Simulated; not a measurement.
System: SrAlSiH, space group P3m1, 4 atoms in the cell, uniaxial (z) strain +5.4%.

```cif
data_structure
_symmetry_space_group_name_H-M 'P 1'
_symmetry_Int_Tables_number 1
_cell_length_a 4.2187
_cell_length_b 4.2187
_cell_length_c 5.2330
_cell_angle_alpha 90.000
_cell_angle_beta 90.000
_cell_angle_gamma 120.000
_cell_volume 80.66
loop_
_atom_site_label
_atom_site_type_symbol
_atom_site_fract_x
_atom_site_fract_y
_atom_site_fract_z
_atom_site_occupancy
Sr1 Sr 0.00000 0.00000 0.99443 1
Al1 Al 0.66667 0.33333 0.45515 1
Si1 Si 0.33333 0.66667 0.55378 1
H1 H 0.66667 0.33333 0.11964 1
```

Level of theory: DFT, HSE06, plane waves, PAW, no spin polarisation, 6×6×4 k mesh.

What does the calculation give for the electronic structure?

There is a gap; over the k points computed it is 1.20 eV (indirect; the smallest direct gap is 1.79 eV). The upper group of valence states starts about 10.2 eV under the valence-band top, with a gap beneath it; it holds about 10 electrons a cell. Within the window shown, the tallest peak of the filled states lies 0.8 eV under the valence-band top, at about 2.9 states per eV and cell.

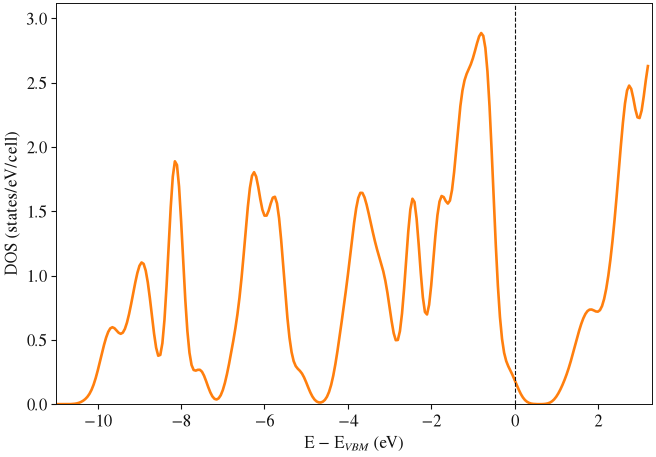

Density of states. Energies are counted from the top of the valence band. The curve is built from the levels of the k mesh with Gaussians 0.4 eV wide, which also blur the band edges.

Run time: the HSE06 single point behind this (4 atoms in its input) took 37 s on 4 threads of AMD EPYC 9B14 (Zen 4). The command was `dft run input.yaml --threads 4 --pin off --max-ram 4608MiB --backend cpu --events-out ev --progress --plain --runs-dir out`. The host was shared with other jobs. The program was a development build.
